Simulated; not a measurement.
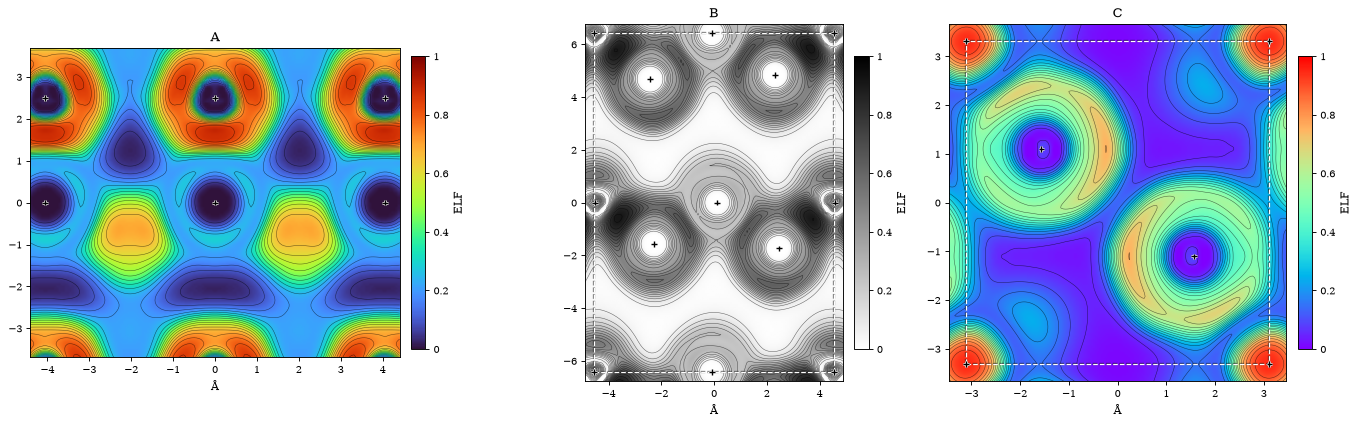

The ELF of 3 systems, each on a plane through atoms (crosses mark nuclei in the plane).

All numbers below come from DFT PBE, scalar-relativistic, plane waves, PAW.

System 1: Al₄In₃Sb₈ (cell with a defect), the (110) plane of the calculation cell. Computed without spin polarisation.

```
CELL_PARAMETERS angstrom
9.07664 0.00000 0.00000
0.00000 -9.07664 0.00000
-4.53832 4.53832 -6.43071
ATOMIC_POSITIONS crystal
Al 0.00180 0.49820 0.00000
Al 0.00180 0.00180 0.00000
Al 0.49820 0.49820 0.00000
Al 0.49820 0.00180 0.00000
In 0.98848 0.98848 0.47695
In 0.50000 0.00000 0.50000
In 0.51152 0.51152 0.52305
Sb 0.37531 0.13039 0.76079
Sb 0.36294 0.63352 0.76705
Sb 0.88548 0.13039 0.76079
Sb 0.90411 0.63352 0.76705
Sb 0.86648 0.13706 0.23295
Sb 0.86648 0.59589 0.23295
Sb 0.36961 0.12469 0.23921
Sb 0.36961 0.61452 0.23921
```

System 2: CrTe₂, the (110) plane of the conventional cell. Space group P-3m1; a structure from a database of computed crystals, not necessarily the ambient phase; spin-polarised.

```cif
data_structure
_symmetry_space_group_name_H-M 'P 1'
_symmetry_Int_Tables_number 1
_cell_length_a 3.8267
_cell_length_b 3.8267
_cell_length_c 6.2317
_cell_angle_alpha 90.000
_cell_angle_beta 90.000
_cell_angle_gamma 120.000
_cell_volume 79.03
loop_
_atom_site_label
_atom_site_type_symbol
_atom_site_fract_x
_atom_site_fract_y
_atom_site_fract_z
_atom_site_occupancy
Cr1 Cr 0.00000 0.00000 0.50000 1
Te1 Te 0.33333 0.66667 0.25085 1
Te2 Te 0.66667 0.33333 0.74915 1
```

System 3: InP, the (010) plane of the conventional cell. Space group P6₃mc; a structure from a database of computed crystals, not necessarily the ambient phase; computed pressure about 8 GPa in this cell.

```xyz
4
Lattice="4.0579 0.0000 0.0000 -2.0290 3.5142 0.0000 0.0000 0.0000 6.6756" Properties=species:S:1:pos:R:3 pbc="T T T"
In    2.0290    1.1714    3.3417
In    0.0000    2.3428    0.0039
P     2.0290    1.1714    5.8372
P     0.0000    2.3428    2.4994
```

Q: Match each panel to its system.

A: Panel A is system 3, InP: the plane holds In and P. In–P (2.50 Å): the ELF peaks at about 0.90 in the valence shell of P, 0.7 Å from its nucleus, and is about 0.55 at the midpoint. Panel B is system 1, Al₄In₃Sb₈: the plane holds Al, In and Sb. Al–Sb (2.73 Å): the ELF peaks at about 0.90 between the atoms. Panel C is system 2, CrTe₂: the plane holds Cr and Te. Cr–Te (2.70 Å): the ELF peaks at about 0.70 in the valence shell of Te, 1.2 Å from its nucleus, and is about 0.65 at the midpoint.

Timing: 3 timed runs behind this (inputs of 3 to 15 atoms) took 87 s to 3.6 min of wall time each, on 1 to 4 threads of Arm Neoverse N1 or Arm Neoverse V2. Among them: PBE relaxation (15 atoms), 87 s on 4 threads; PBE cell relaxation (3 atoms), 3.6 min on one thread. Launch command of the longest: `dft run input.yaml --threads 1 --pin off --max-ram 2560MiB --backend cpu --events-out ev --progress --plain --runs-dir out`. Each time covers all that its run computed. The hosts were shared, and the program was a development build.
